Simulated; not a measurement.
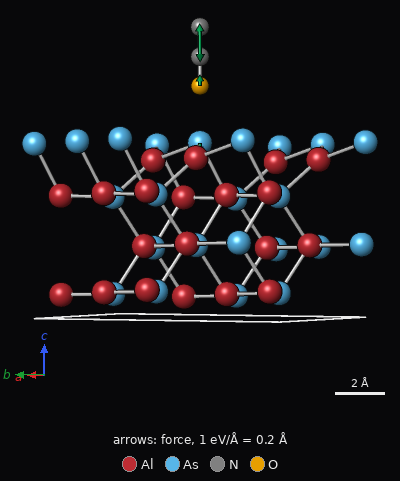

Starting geometry of a slab of composition Al16As16N2O (cut from the F-43m phase) with the computed forces as green arrows. The picture is a ball-and-stick view of the cell of the calculation, outlined in the plane, without the vacuum (origin shifted), seen from a free direction.

Case: 1 N2O a cell, upright, over a top As site. The slab is the (1 1 0) face of AlAs with N2O on it. 16 atoms are held fixed.

Method: DFT PBE+D3(BJ), scalar-relativistic, plane waves, PAW. Settings: plane-wave cutoff 420 eV; k-point mesh 2 × 2 × 1; occupations gaussian; smearing width 0.05 eV; no spin polarisation; dipole correction; atoms relaxed in a fixed cell; force threshold 0.04 eV/Å; at most 100 steps.

What follows when this structure is relaxed?

It isn't relaxed: the largest force vector, on an N atom, is 7.38 eV/Å. The final displacements follow the starting forces only in part (cosine between the two patterns 0.35). The largest move is that of the O atom, 1.89 Å at 65° to the normal (+c side). Largest moves by element: O 1.89 Å, N 0.92 Å, As 0.02 Å, Al 0.01 Å. The cell doesn't change. Some distances before and after: As–O 2.360 → 3.602 Å, N–N 1.230 → 1.136 Å, N–O 1.208 → 1.190 Å. After 25 accepted moves (30 points after the start) the energy has fallen by 1.099 eV per cell of the calculation. Largest force component: 7.4 eV/Å at the start, 0.012 eV/Å at the end. The line search rejected the trial steps at points 12, 26 of the run, counted from 0. 3 steps only repeated the SCF at the same geometry. The forces were under the threshold at step 6, but the run went on from there.

Limits of the set-up: the periodic images lie only 8.0 Å apart, so the values are limited by the cell's size.

The PBE+D3(BJ) relaxation behind this (35 atoms in its input) took 25 min of wall time on 4 threads of Arm Neoverse V1, with a peak memory of 7.8 GiB. Command: `dft run input.yaml --threads 4 --pin off --max-ram 10240MiB --backend cpu --events-out ev --progress --plain --runs-dir out`. The host was shared, so the time is rough. The program was a development build.
